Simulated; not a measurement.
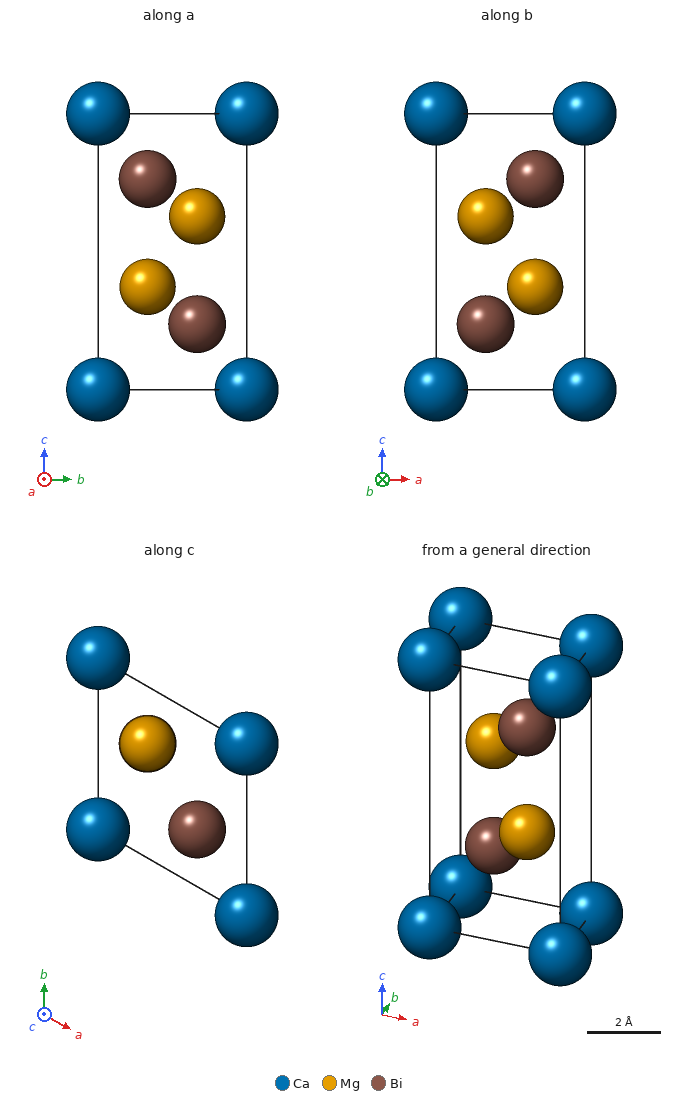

Crystal structure, spheres-only style, seen along the a axis, along the b axis, along the c axis and from a general direction. The conventional unit cell is drawn as a box.

Q: What is the chemical formula?

A: CaMg₂Bi₂. The cell holds 1 Ca, 2 Mg, 2 Bi, counting shared atoms by their share.

Q: Identify the Bravais lattice.

A: Primitive hexagonal lattice; the crystal system is trigonal.

Q: Space group?

A: P-3m1 (No. 164), with Ca on 1a, Mg on 2d and Bi on 2d.

Q: Which known structure type is this?

A: CaAl₂Si₂ type.

Origin of the cell: a measured structure from the Crystallography Open Database. What is shown is the relaxed result from the program, DFT PBE+D3(BJ), scalar-relativistic, plane waves, PAW.

Timing: the PBE+D3(BJ) cell relaxation behind this (5 atoms in its input) took 83 s of wall time on one thread of Arm Neoverse V1. The host was shared, and the program was a development build.
